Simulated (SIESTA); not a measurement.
## Energy of TiAs along an even scaling of the cell

System: TiAs (P6₃/mmc, 4 atoms in the cell).
Method: Kohn-Sham DFT of a periodic cell, PBE, PseudoDojo 0.4 standard, converted to PSML, no spin polarisation (SIESTA 5.4.2).

The 7 runs differ only in the geometry, by an even scaling of the cell at fixed fractional positions. The structure derives from a Materials Project entry.

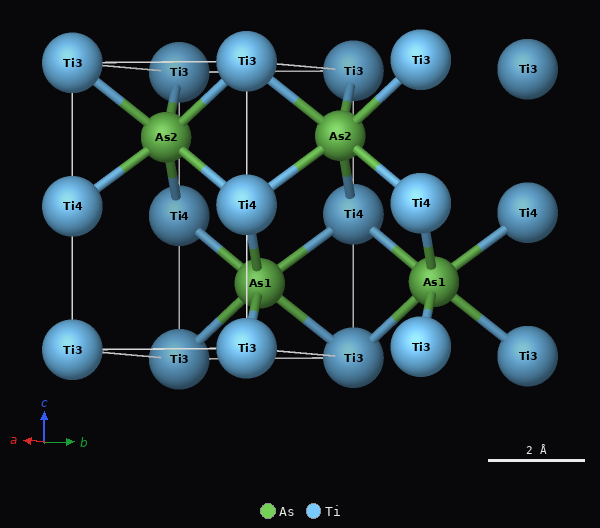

Figure 1. The structure of run 4 (ball-and-stick view of the cell of the calculation, repeated 1 × 2 × 1, seen at an oblique angle; atoms are numbered from 1 in the order of the input).

**Input of run 4**
```
SystemName                      TiAs
SystemLabel                     TiAs
NumberOfSpecies                 2
NumberOfAtoms                   4
%block ChemicalSpeciesLabel
  1  33 As
  2  22 Ti
%endblock ChemicalSpeciesLabel

UseStructFile                   true

%block kgrid.MonkhorstPack
    8   0   0  0.0
    0   8   0  0.0
    0   0   5  0.0
%endblock kgrid.MonkhorstPack
XC.Functional                   GGA
XC.Authors                      PBE
PAO.BasisSize                   DZP
PAO.EnergyShift                 0.002 Ry
Mesh.Cutoff                     800 Ry
OccupationFunction              FD
ElectronicTemperature           0.05 eV
MaxSCFIterations                120
SCF.MustConverge                false
SCF.Mixer.Method                Pulay
SCF.Mixer.Weight                0.25
SCF.Mixer.History               8
SCF.DM.Tolerance                5.0e-05
SCF.H.Tolerance                 1.0e-03 eV
WriteForces                     true
Charge.Mulliken                 end
Charge.Hirshfeld                end
Charge.Voronoi                  end
SaveRho                         true
SaveElectrostaticPotential      true
```

**File TiAs.STRUCT_IN of run 4**
```
   3.6801875022     0.0000000000     0.0000000000
  -1.8400937511     3.1871358676     0.0000000000
   0.0000000000     0.0000000000     6.0236670400
4
1  33    0.3333333333     0.6666666667     0.2500000000
1  33    0.6666666667     0.3333333333     0.7500000000
2  22    0.0000000000     0.0000000000     0.0000000000
2  22    0.0000000000     0.0000000000     0.5000000000
```

Command:
```bash
siesta < TiAs.fdf > TiAs.out 2>&1
```

Lattice vectors (Å) and fractional positions of run 4:
```
   3.680188    0.000000    0.000000
  -1.840094    3.187136    0.000000
   0.000000    0.000000    6.023667
As  0.333333  0.666667  0.250000
As  0.666667  0.333333  0.750000
Ti  0.000000  0.000000  0.000000
Ti  0.000000  0.000000  0.500000
```

Run 3 has the same physical settings and fractional positions; its lattice vectors (Å) are:
```
   3.655488    0.000000    0.000000
  -1.827744    3.165745    0.000000
   0.000000    0.000000    5.983239
```

**Results, with one run withheld**

```tsv
run	volume per atom (Å³)	free energy per atom, from the lowest run given (meV)	pressure (GPa)
1	16.603	62.53	13.14
2	16.957	37.27	9.81
3	17.310	?	?
4	17.663	7.46	4.06
5	18.017	1.19	1.65
6	18.370	0.00	−0.53
7	18.723	3.52	−2.60
```

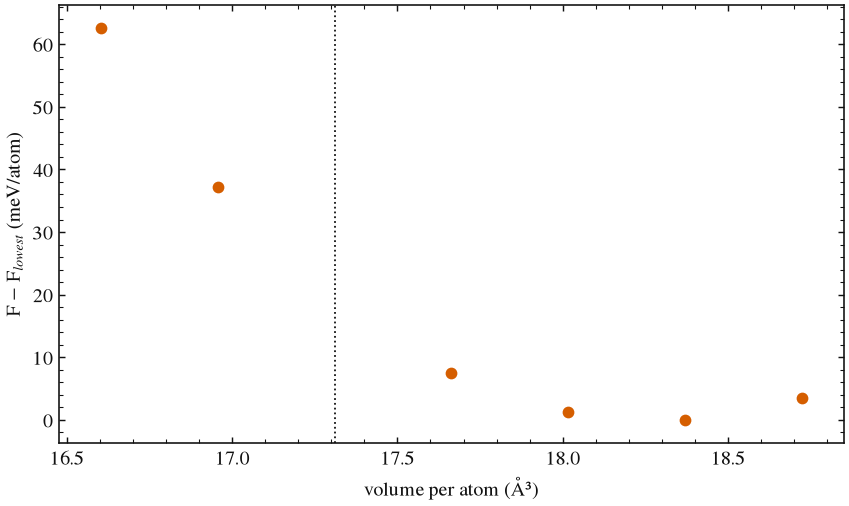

Figure 2. Free energy per atom of the runs given; the dotted line marks run 3.

What should run 3 give?

A cubic polynomial in V^(−2/3) (the Birch–Murnaghan form), fitted to the 6 runs given, misses them by at most 0.07 meV per atom. With x = V^(−2/3) − 0.14726 Å⁻², it reads F = 6.5872 + 4283 x + 6.8997e+05 x² + 1.2763e+06 x³ (meV per atom). At run 3 it gives 19.22 meV per atom, and the run itself gives 19.07. The slope of the fit gives a pressure −dF/dV of 6.74 GPa there, and the run prints 6.77 GPa. The fit has its minimum at 18.276 Å³ per atom, where V d²F/dV² gives 110 GPa. Cell shape and fractional positions are held, so this is the stiffness under even scaling; the relaxed bulk modulus wasn't computed.

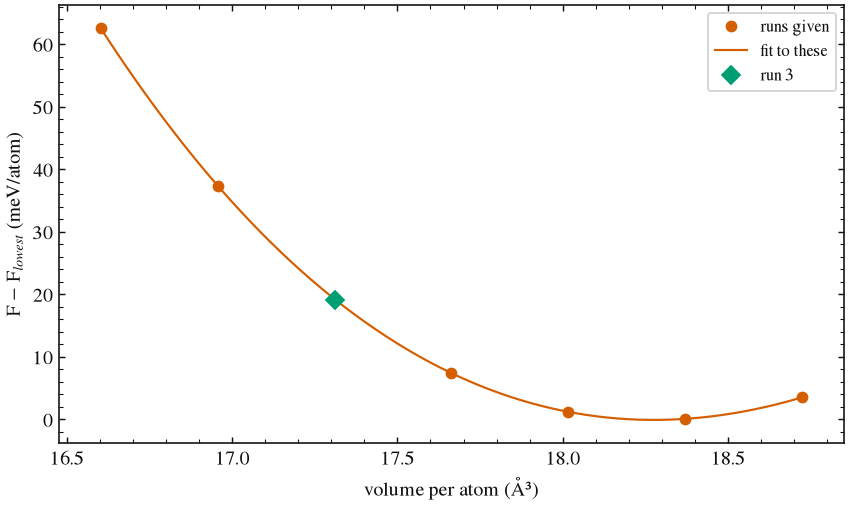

Figure 3. The fit and the withheld run.

**Some lines of the output (run 3)**
```
[...]
outcell: Cell volume (Ang**3)        :     69.2401
stepf: Fermi-Dirac step function
siesta: Etot    =     -9003.290248
siesta: FreeEng =     -9003.321222
        iscf     Eharris(eV)        E_KS(eV)     FreeEng(eV)     dDmax    Ef(eV) dHmax(eV)
siesta: E_KS(eV) =            -9004.8974
siesta: E_KS - E_eggbox =     -9004.8974
siesta: Etot    =     -9004.897436
siesta: FreeEng =     -9004.932534
siesta:         Fermi =      -5.956764
siesta: Cell volume =         69.240079 Ang**3
    Orbital volume contribution        =           5.448179 eV
```

Notes: Points of doubt noted for this run: mulliken charges of long orbitals. With a small basis of atomic orbitals these values can differ much from converged plane-wave results.

Time and hardware: 7 timed runs behind this (PBE single point; inputs of 4 atoms) took 2 to 2.3 min of wall time each (median 2 min), on one thread of Arm Neoverse V2. The hosts were shared, so the times are rough.
